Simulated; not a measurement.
System: ZrPbO₃, space group Pm-3m (No. 221).

Input of the run:
```
crystal:
  lattice:
    - [4.1412851187, 0.0, 0.0]
    - [0.0, 4.1412851187, 0.0]
    - [0.0, 0.0, 4.1412851187]
  atoms:
    - { symbol: Zr, position: [0.0, 0.0, 0.0] }
    - { symbol: Pb, position: [0.5, 0.5, 0.5] }
    - { symbol: O, position: [0.5, 0.0, 0.0] }
    - { symbol: O, position: [0.0, 0.0, 0.5] }
    - { symbol: O, position: [0.0, 0.5, 0.0] }
kpoints:
  mp_grid: { grid: [6, 6, 6] }
hamiltonian:
  xc: pbesol
scf:
  occupations: { method: fixed }
phonons:
  method: dfpt
  dielectric: true
  qpoints: [[0, 0, 0]]
  rigid_motions: translations
```

Launched with:
```bash
dft run input.yaml --threads 4 --pin off --max-ram 6451MiB --backend cpu --events-out ev --progress --plain --runs-dir out
```

Method: Born effective charges by linear response at the zone centre, in units of the proton charge, Cartesian axes of the given cell; DFT, PBEsol, plane waves, PAW. Level: PBEsol, no spin polarisation.

periodic directions 3; potentials PAW; wave cutoff 420 eV; k mesh 6×6×6.

Predict the mean Born effective charge of each atom. The cases: Zr; Pb; O 1; O 2; O 3.

The largest in size is that of Zr, 5.92 e, and the charges add up to 0.00 e. O 1, O 2 and O 3 are equally anisotropic; for O 1: its diagonal components run from −4.89 to −2.47 e.

```json
{"atom": "Zr", "mean Born effective charge (e)": "5.92", "Born charge xx (e)": "5.923", "Born charge zz (e)": "5.923"}
{"atom": "Pb", "mean Born effective charge (e)": "3.92", "Born charge xx (e)": "3.917", "Born charge zz (e)": "3.917"}
{"atom": "O 1", "mean Born effective charge (e)": "-3.28", "Born charge xx (e)": "-4.893", "Born charge zz (e)": "-2.473"}
{"atom": "O 2", "mean Born effective charge (e)": "-3.28", "Born charge xx (e)": "-2.473", "Born charge zz (e)": "-4.893"}
{"atom": "O 3", "mean Born effective charge (e)": "-3.28", "Born charge xx (e)": "-2.473", "Born charge zz (e)": "-2.473"}
```

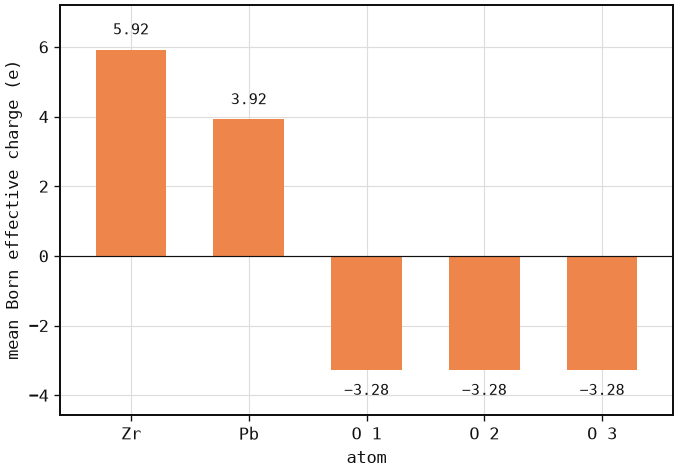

Caveats: response not fully shown to be converged on the k mesh.

Run time: the PBEsol phonon run behind this took 33 s on 4 threads of Arm Neoverse V2, with a peak memory of 0.98 GiB. The host was shared with other jobs. The program was a development build.
